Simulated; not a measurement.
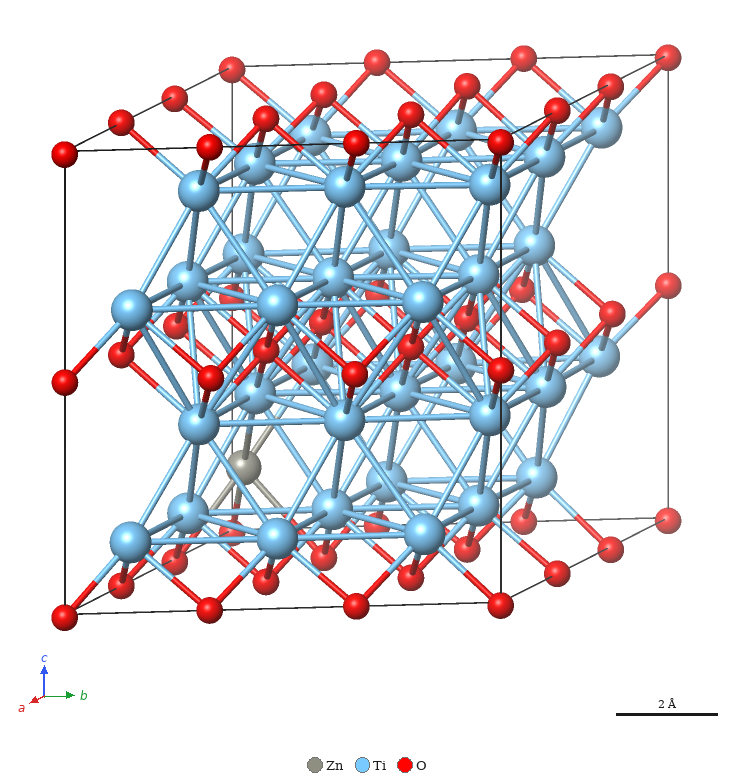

Fig. 1: The input geometry (ball-and-stick view of the cell of the calculation, seen slightly off an axis). An atom can appear more than once, as a periodic image.

**Run report: Ti35ZnO18, single-point calculation (part 1 of 3)**

- system: Ti35ZnO18 (defect cell, 54 atoms in the cell)
- method: DFT PBE, scalar-relativistic, plane waves, PAW, spin-polarised

The structure derives from an entry of the Crystallography Open Database.

## What the program printed
```
Engine: dft, x86_64-unknown-linux-gnu
Pseudopotentials: kind: paw
Pseudopotential: Zn, paw, valence charge 12, recommended cutoff 420 eV (normal), Zn.paw
Pseudopotential: Ti, paw, valence charge 12, recommended cutoff 420 eV (normal), Ti.paw
Pseudopotential: O, paw, valence charge 6, recommended cutoff 420 eV (normal), O.paw
Functional definition: PBE
  parameter kappa = 0.804
  parameter beta = 0.06672455060314922
  exchange = pbe_x(kappa = kappa, mu = beta*pi^2/3)
  correlation = pbe_c(beta = beta)
Crystal: 54 atoms, lattice volume = 626.164 Å³
Basis set: ecut = 420 eV, 12253 PW (Γ), exchange–correlation on 120×120×128 points (8 copies of the dense FFT grid, shifted against one another)
Bands: 325, of which v1, the nominal top of the filled ones, is band 270 counted from 1 (269 counted from 0)
Symmetry: 1 space group operations
Space group: P1 (ITA 1), of the structure as read, at distance tolerance 8.6e-5 Å
Magnetic group: BNS 1.1 (UNI 1), of the structure as read, at distance tolerance 8.6e-5 Å
k-points: 5 of 9 (time reversal used)
Non-local potential: Zn, projectors of the file, l = 0: 2, l = 1: 2, l = 2: 3, l = 3: 1
Non-local potential: Ti, projectors of the file, l = 0: 3, l = 1: 2, l = 2: 3, l = 3: 1
Non-local potential: O, projectors of the file, l = 0: 2, l = 1: 2, l = 2: 1
PAW form: soft (Blöchl's): semilocal exchange-correlation on the pseudo side does not see the compensation charge
PAW one-centre angular grid: Zn, 590 points (default); XC on 64 Gauss nodes
PAW one-centre angular grid: Ti, 590 points (default); XC on 64 Gauss nodes
PAW one-centre angular grid: O, 110 points (default); XC on 64 Gauss nodes
Initial density: superposition of atomic densities (chi_scale 0.1, normalization cell, long waves kept (reshape's long-wave potential 0.13 eV rms))
Starting moments: Σ|m| = 0.8 μB on 4 of 54 sites
Initial wavefunctions: pseudopotential atomic-orbital guess
Functional: x = pbe(κ = 0.804, μ = 0.2195149727645171), c = pbe(β = 0.06672455060314922)
SCF iter   1: F=—  HF=-101143.322273 eV  |F-HF|=—  |Δ(HF+E_count)|=         —  Δρ=8.80e-2 (↑8.80e-2 ↓8.55e-2)  dr2=3.74e2  dr2_m=1.28e-1  M=0.035 μB ∫|m|=0.246 μB  β_m=0.30  ethr=3.10e-3  ⟨swp⟩=5.0  Hψ=12809  notcnv=0  defer=4
Mixer restart at iter 1: flushing history
preconditioner: auto → Resta (q_TF=auto, 2.662 Å⁻¹)  ε∞=14.1  [insulator: Δε(μ)=0.086 eV  Ē_g=6.607 eV  σ=0.050 eV  W_gap=0.77  n_scr=210 (ndim 8)  ℏωp=23.9 eV  f_vac=0.000  D(μ)=10.66/eV (n_scr^D=58)  ε∞_Penn≈14.1]
spin=Collinear: Resta preconditioning applied to the charge; magnetization (m = ρ↑ − ρ↓) channel mixes plain (no charge-response kernel on spin).
SCF iter   2: F=—  HF=-101092.501848 eV  |F-HF|=—  |Δ(HF+E_count)|=    5.08e1  Δρ=3.18e-2 (↑3.18e-2 ↓3.00e-2)  dr2=9.54e1  dr2_m=7.98e-2  M=0.004 μB ∫|m|=0.132 μB  β_m=0.38  ethr=3.10e-3  ⟨swp⟩=3.8  Hψ=6166  notcnv=0  defer=450
SCF iter   3: F=—  HF=-101076.877800 eV  |F-HF|=—  |Δ(HF+E_count)|=    1.56e1  Δρ=1.89e-2 (↑1.86e-2 ↓1.89e-2)  dr2=3.34e1  dr2_m=2.51e-2  M=0.001 μB ∫|m|=0.071 μB  β_m=0.55  ethr=3.10e-3  ⟨swp⟩=3.2  Hψ=5054  notcnv=0  defer=440
SCF iter   4: F=—  HF=-101072.244776 eV  |F-HF|=—  |Δ(HF+E_count)|=    4.63e0  Δρ=1.13e-2 (↑1.13e-2 ↓1.13e-2)  dr2=7.12e0  dr2_m=1.38e-4  M=-0.000 μB ∫|m|=0.016 μB  β_m=0.51  ethr=3.10e-3  ⟨swp⟩=3.2  Hψ=5052  notcnv=0  defer=464
SCF iter   5: F=—  HF=-101071.605148 eV  |F-HF|=—  |Δ(HF+E_count)|=   6.40e-1  Δρ=6.44e-3 (↑6.44e-3 ↓6.44e-3)  dr2=1.91e0  dr2_m=4.14e-4  M=-0.000 μB ∫|m|=0.010 μB  β_m=0.47  ethr=1.32e-3  ⟨swp⟩=3.4  Hψ=4282  notcnv=0  defer=464
SCF iter   6: F=—  HF=-101071.486916 eV  |F-HF|=—  |Δ(HF+E_count)|=   1.18e-1  Δρ=2.24e-3 (↑2.24e-3 ↓2.23e-3)  dr2=1.61e-1  dr2_m=1.86e-4  M=-0.000 μB ∫|m|=0.007 μB  β_m=0.59  ethr=3.53e-4  ⟨swp⟩=2.2  Hψ=3680  notcnv=0  defer=464
SCF iter   7: F=—  HF=-101071.506300 eV  |F-HF|=—  |Δ(HF+E_count)|=   1.94e-2  Δρ=1.98e-3 (↑1.98e-3 ↓1.97e-3)  dr2=2.76e-1  dr2_m=2.82e-5  M=-0.000 μB ∫|m|=0.004 μB  β_m=0.59  ethr=2.98e-5  ⟨swp⟩=2.0  Hψ=4018  notcnv=0  defer=464
SCF iter   8: F=—  HF=-101071.492598 eV  |F-HF|=—  |Δ(HF+E_count)|=   1.37e-2  Δρ=5.26e-4 (↑5.26e-4 ↓5.23e-4)  dr2=9.32e-3  dr2_m=3.47e-6  M=0.000 μB ∫|m|=0.002 μB  β_m=0.60  ethr=2.98e-5  ⟨swp⟩=2.0  Hψ=3802  notcnv=0  defer=464
SCF iter   9: F=—  HF=-101071.493436 eV  |F-HF|=—  |Δ(HF+E_count)|=   8.38e-4  Δρ=3.59e-4 (↑3.58e-4 ↓3.59e-4)  dr2=7.84e-3  dr2_m=1.39e-7  M=0.000 μB ∫|m|=0.001 μB  β_m=0.50  ethr=1.73e-6  ⟨swp⟩=2.0  Hψ=4214  notcnv=0  defer=464
SCF iter  10: F=—  HF=-101071.493047 eV  |F-HF|=—  |Δ(HF+E_count)|=   3.89e-4  Δρ=1.12e-4 (↑1.12e-4 ↓1.10e-4)  dr2=3.11e-4  dr2_m=2.35e-7  M=0.000 μB ∫|m|=0.001 μB  β_m=0.66  ethr=1.45e-6  ⟨swp⟩=2.0  Hψ=3616  notcnv=0  defer=464
SCF iter  11: F=—  HF=-101071.493102 eV  |F-HF|=—  |Δ(HF+E_count)|=   5.46e-5  Δρ=8.11e-5 (↑8.05e-5 ↓8.11e-5)  dr2=3.65e-4  dr2_m=3.59e-8  M=0.000 μB ∫|m|=0.001 μB  β_m=0.66  ethr=5.75e-8  ⟨swp⟩=2.0  Hψ=4369  notcnv=0  defer=464
SCF iter  12: F=—  HF=-101071.493093 eV  |F-HF|=—  |Δ(HF+E_count)|=   9.07e-6  Δρ=3.68e-5 (↑3.68e-5 ↓3.60e-5)  dr2=6.64e-5  dr2_m=9.60e-9  M=0.000 μB ∫|m|=0.000 μB  β_m=0.63  ethr=5.75e-8  ⟨swp⟩=2.0  Hψ=3828  notcnv=0  defer=464
SCF iter  13: F=—  HF=-101071.493322 eV  |F-HF|=—  |Δ(HF+E_count)|=   2.29e-4  Δρ=1.90e-5 (↑1.90e-5 ↓1.89e-5)  dr2=1.78e-5  dr2_m=1.47e-9  M=0.000 μB ∫|m|=0.000 μB  β_m=0.55  ethr=1.23e-8  ⟨swp⟩=2.0  Hψ=4236  notcnv=0  defer=464
SCF iter  14: F=—  HF=-101071.493321 eV  |F-HF|=—  |Δ(HF+E_count)|=   8.50e-7  Δρ=9.40e-6 (↑9.40e-6 ↓9.34e-6)  dr2=4.35e-6  dr2_m=3.38e-10  M=0.000 μB ∫|m|=0.000 μB  β_m=0.52  ethr=3.29e-9  ⟨swp⟩=2.0  Hψ=4210  notcnv=0  defer=464
SCF iter  15: F=—  HF=-101071.493321 eV  |F-HF|=—  |Δ(HF+E_count)|=   1.08e-7  Δρ=5.89e-6 (↑5.87e-6 ↓5.89e-6)  dr2=1.65e-6  dr2_m=1.73e-10  M=0.000 μB ∫|m|=0.000 μB  β_m=0.51  ethr=8.06e-10  ⟨swp⟩=2.0  Hψ=4222  notcnv=0  defer=464
SCF iter  16: F=—  HF=-101071.493321 eV  |F-HF|=—  |Δ(HF+E_count)|=   2.21e-8  Δρ=3.00e-6 (↑3.00e-6 ↓2.98e-6)  dr2=2.58e-7  dr2_m=6.86e-11  M=0.000 μB ∫|m|=0.000 μB  β_m=0.52  ethr=3.05e-10  ⟨swp⟩=2.0  Hψ=4320  notcnv=0  defer=464
SCF iter  17: F=-101071.493321 eV  HF=-101071.493321 eV  |F-HF|=5.24e-8  |Δ(HF+E_count)|=   6.66e-9  Δρ=1.21e-6 (↑1.19e-6 ↓1.21e-6)  dr2=7.48e-8  dr2_m=2.08e-11  M=0.000 μB ∫|m|=0.000 μB  ethr=1.85e-11  ⟨swp⟩=17.0  Hψ=16688  notcnv=0
SCF 1 converged in 17 iterations: F = -101071.493321 eV  dr2 = 7.48e-8
  greatest PAW one-centre occupation: 0.999 electrons in one spin orbital (limit 2), on the Ti atom at site 25 (counted from 0), in its partial waves of l = 0
```

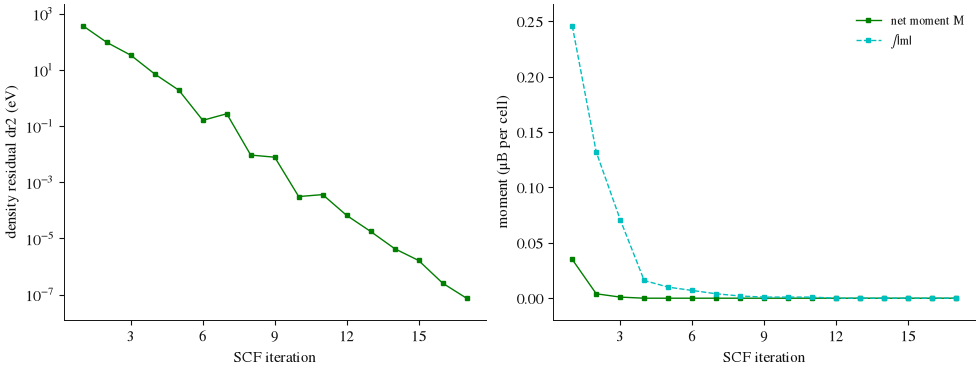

Fig. 2: Convergence of the self-consistent field: density residual dr2 and magnetic moment against the SCF iteration. The residual falls almost steadily, with no more than small rises. The net moment stays at 0.0 μB per cell, and ∫|m| falls to zero.

```
WARN: the starting moments were not kept: the SCF closed with an absolute magnetisation of 4.1e-5 μB, where they sum to 0.8 μB in size (4 sites). That is at most 0.1 of that sum. Measured as dr2_m measures the in/out step, that magnetisation stands 2.6e-11 eV from none, at or under the dr2_threshold of 1.0e-7 eV: it is no larger than a step whose dr2_m would equal this threshold. The system may hold no moment; this SCF shows only that its start led to no more than that. To try another start: raise the starting moments (crystal.atoms[].spin, magnetization.per_species, magnetization.initial_magnetization, or on a non-collinear deck that types none of these the spinor_matrix: blocks that start its atoms; where the total moment is fixed, keep their sum and leave initial_magnetization as it is; typed ones take the place of any that the run laid by itself, positive ones on a crystal's lanthanoids without a Hubbard term where scf.initial_density.shell_occupations: [] is typed) or, if the notice of its spin-set hold's release reads "site moments contracting" or "site moments show no strong build", lengthen the hold (scf.mixing.spin_hold: { on: { confirm: 4 } }). Each may lead to a state that holds a moment. A second SCF, from the converged charge density, with the starting moments and any scf.initial_density.shell_occupations laid on it anew, would have followed, and was not run: the deck does not ask for one (magnetization.retry_lost_moments is false, the default). To let it run, set magnetization.retry_lost_moments: true and run the deck again, where that key's refused combinations let it; where memory then withholds it, that run's warning says so.
SCF converged after 17 iterations
Magnetization: 0.0000 μB (270.0000 up, 270.0000 down)
Absolute magnetization: 0.0000 μB (∫|ρ↑−ρ↓|, with the PAW one-centre terms)
Spin contamination: 0.0000 ħ² per cell (⟨S²⟩ above its minimum at these occupations)
Per-site moments (μB) at R_I (Å): [(-6.033927500252693e-9, 0.9995124932938811), (1.8874543934353493e-6, 0.8659757920951372), (-3.972291908546383e-7, 0.8647614984307366), (4.4276798030003714e-7, 0.8662586916993755), (-3.749449681764693e-7, 0.8648704979659946), (4.667656230391713e-7, 0.8663312561153402), (-3.731517034562238e-7, 0.8649693399868829), (4.6821067563629914e-7, 0.8663452941812066), (-3.9285484427627284e-7, 0.8649236915097124), (4.179352977491115e-7, 0.8662910805901612), (6.939892341899196e-7, 0.869769818348109), (7.899144040309672e-7, 0.8674605204513713), (-3.688076784281941e-7, 0.8647918106881061), (4.5312639257629594e-7, 0.8661470535630339), (1.0263808415634343e-6, 0.8687512258467947), (-8.088676123756709e-7, 0.8648338663383415), (-3.699460017905872e-7, 0.8649722013722685), (4.3680610802340746e-7, 0.8663684608815224), (6.863462467369291e-7, 0.8502307088548777), (-1.4223339569275208e-6, 0.8587941662634628), (-3.1201124372540596e-7, 0.8677759613944419), (9.274976455985282e-7, 0.8603958120474869), (6.53011281331898e-7, 0.8502861672772044), (-1.4431833904526865e-6, 0.8587684355363159), (7.155223495891103e-7, 0.8502972759915269), (-1.4308252505044003e-6, 0.8587267811414597), (-7.997266280348305e-8, 0.8686505962789159), (-1.0530900039208696e-6, 0.850870854309813), (-9.349605194088046e-8, 0.8686143249838095), (-1.0808377618582495e-6, 0.8508007922188712), (-3.2592539299596513e-7, 0.8677067880608027), (9.270979454977737e-7, 0.860398211330015), (-3.313699081214135e-7, 0.8676078663499817), (9.332067931277635e-7, 0.8603346382209647), (-7.400716594059611e-8, 0.8686716857286466), (-1.058636222580581e-6, 0.8507820788425082), (1.7958384768395354e-7, 0.8507820788425082), (-3.20694124169533e-8, 0.8660946745754505), (-9.098149647867557e-9, 0.8669222401926091), (1.143447450630059e-9, 0.8502307088548777), (-9.076539790607867e-9, 0.8670349520354439), (1.6799336017929821e-9, 0.8502861672772044), (1.8384858563012718e-7, 0.8508007922188712), (-3.517876489001582e-8, 0.8659757920951372), (1.8770704598470495e-7, 0.850870854309813), (-2.963707532025274e-8, 0.8660660252011315), (2.4844444684796564e-8, 0.8603958120474869), (-1.9611683144169367e-8, 0.8674756619215906), (2.2838941672715517e-8, 0.860398211330015), (-2.1030860839443876e-8, 0.8675367486843272), (-4.98536768382326e-9, 0.8670749430411921), (-2.6438076382852e-9, 0.8502972759915269), (2.155790004692262e-8, 0.8603346382209647), (-1.2275983058162553e-8, 0.8674605204513713)]
Free energy (F): -101071.493321 eV
Harris-Foulkes:  -101071.493321 eV  (|F-HF|=5.24e-8)
Internal energy: -101071.490517 eV  (E = F + TS)
E sigma→0 (E₀):  -101071.491919 eV
Entropy (-TS):   -0.002804 eV (-0.052 meV/atom)
Fermi energy:    15.882410 eV
--- Per-component energies (eV) ---
  E_band       = -4097.289393
  E_kinetic    = 12947.689835
  E_local      = -31349.436539  (includes V_loc(G=0)·N_el)
  E_nonlocal   = 1739.567648
  E_hartree    = 12835.598087
  E_xc         = -4931.147380
  E_vxc        = -6090.840493  (∫ρ·V_xc dr)
  E_paw        = -41339.967837  (= ΣΔE_a)
  E_vpaw       = -7015.509721  (= ΣTr[D̂ρ^β])
  E_aug_tail   = 0.046923  (compensation charges beyond the density's cutoff)
  E_ewald      = -50973.841253
  E_smearing   = -0.002804  (= −TS)
  E_closure    = -0.000000  (closes the sum)
  Σ components = -101071.493321   (vs F -101071.493321, Δ=0.00e0)
```

A run of the calculation behind this (54 atoms in its input) took 3.4 min (wall time) on 8 threads of Intel Xeon Platinum 8259CL (Skylake/Cascade Lake), with a peak memory of 7.6 GiB. The command was `dft run input.yaml --threads 8 --pin off --max-ram 16384MiB --backend cpu --events-out ev --progress --plain --runs-dir out`. The host was shared, and the program was a development build.
